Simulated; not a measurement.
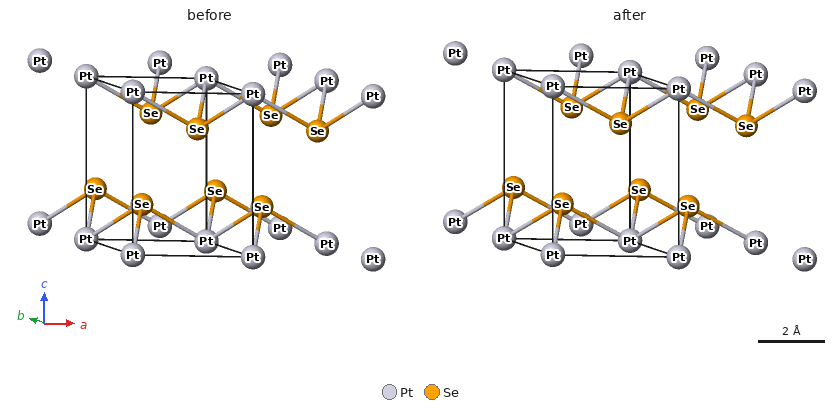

Left: a symmetric starting cell of PtSe2. Right: the same structure after one change, at the same scale. Style: ball-and-stick. Shown: the cell of the calculation, repeated 2 × 2 × 1 with one cell outlined, slightly off an axis.

The calculation used DFT PBEsol, scalar-relativistic, plane waves, PAW. (plane-wave cutoff 420 eV; k-point mesh 12 × 12 × 8; occupations gaussian; smearing width 0.1 eV; no spin polarisation)

**What was changed?**

The cell is strained by +3.3 % along c and +4.8 % across it (volume +13.5 %) and the Se atoms are displaced by 0.04 Å relative to the cell. No relaxation follows. The starting cell wasn't computed here and needn't be at equilibrium, so the pressure needn't be due to the change alone.

**And its effect?**

The pressure is −9.5 GPa (not all of it need come from the change, since the unchanged cell can be under pressure at this level too). The principal stresses (compression positive) are −6.2 GPa along c and −11.1 GPa across it. The largest force is 0.68 eV/Å, on a Se atom. The forces point along the displacements, not back (cosine 0.97). Some distances before and after: Pt–Se 2.495 → 2.583 to 2.590 Å. The space group (tolerance 0.01 Å) goes from P-3m1 (No. 164) to P3m1 (No. 156).

Time and hardware: the PBEsol single point behind this (3 atoms in its input) took 37 s of wall time on one thread (processor not recorded). Launch command: `dft run input.yaml --threads 1 --pin off --max-ram 1331MiB --backend cpu --events-out ev --progress --plain --runs-dir out`. The program was a development build.
